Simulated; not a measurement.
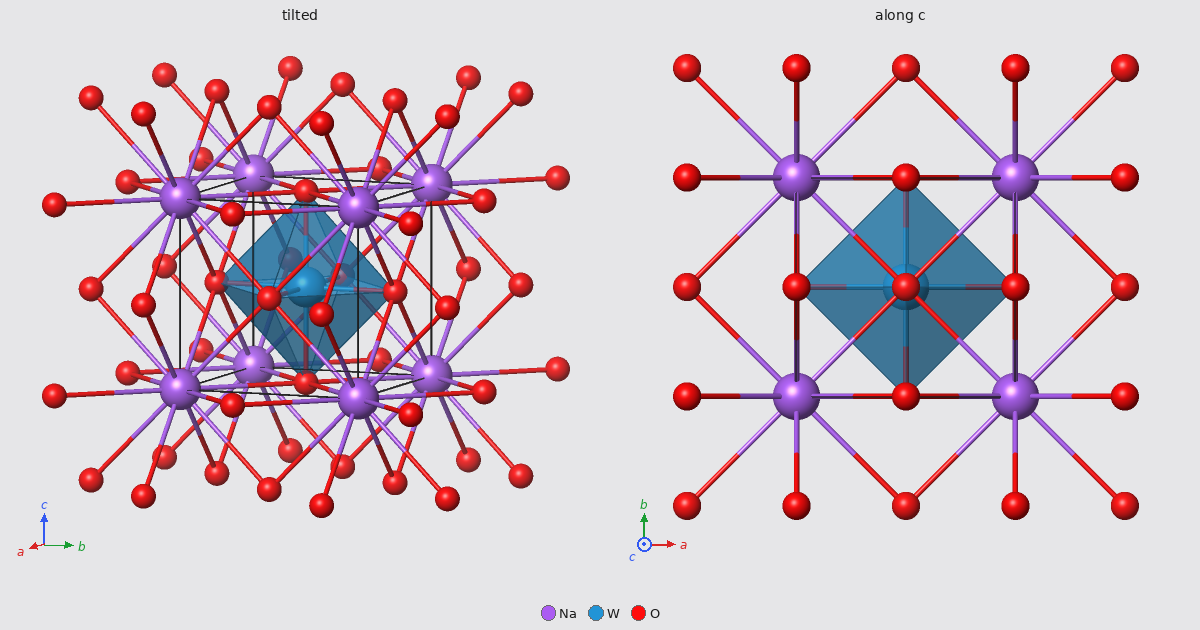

Structure drawing (polyhedral), viewed slightly off an axis and along the c axis. The lines enclose the conventional unit cell; boundary atoms appear with their images. Some atoms of the next cells are drawn as well. Cell: a = 3.91 Å, b = 3.91 Å, c = 3.91 Å, α = 90.00°, β = 90.00°, γ = 90.00°.

It goes back to a structure as deposited in the Crystallography Open Database. Earlier steps of the study may have refined or changed the cell and positions. The program was used for an electronic-structure calculation on it.

**Caption:**

The compound is NaWO₃. The symmetry is that of Pm-3m (No. 221), on a primitive cubic lattice. Its structure type: cubic perovskite. One cell contains 1 Na, 1 W, 3 O, 5 atoms in all. The polyhedra are WO6 octahedra; they share corners. Na is coordinated by twelve O in a cuboctahedral arrangement at about 2.8 Å. The coordination shell of W holds six O in an octahedral arrangement at about 2.0 Å. O is linked to four Na and two W in a distorted octahedral arrangement (about 2.8 Å to Na, 2.0 Å to W).

Setup: DFT PBE, scalar-relativistic, plane waves, PAW; a basis cut at 420 eV, k-point mesh 10×10×10, Gaussian smearing of 0.1 eV, no spin polarisation.

**Classify it as metallic or gapped, with the value.**

No gap: in this calculation bands cross the Fermi level.

**What are the atomic charges by Bader's partition?**

Na +0.90 e; W +2.71 e; O -1.20 e.

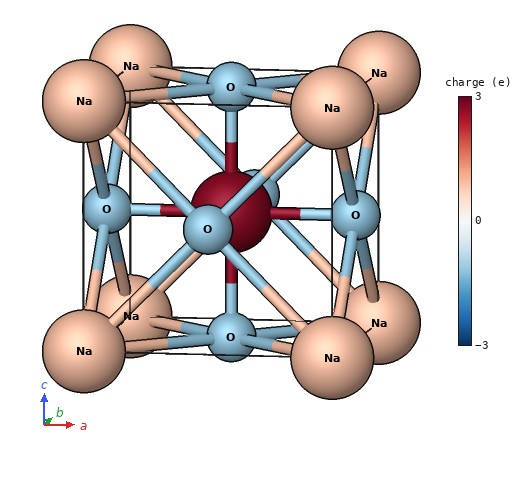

The atoms coloured by those charges. The run's cell of 5 atoms is drawn.

**Is the structure in equilibrium?**

Yes. All forces vanish to within 0.01 eV/Å. The pressure is 0.0 GPa, close to zero.

The PBE single point behind this (5 atoms in its input) took 54 s of wall time on one thread of Arm Neoverse V2. Command: `dft run input.yaml --threads 1 --pin off --max-ram 2560MiB --backend cpu --events-out ev --progress --plain --runs-dir out`. The host was shared, and the program was a development build.
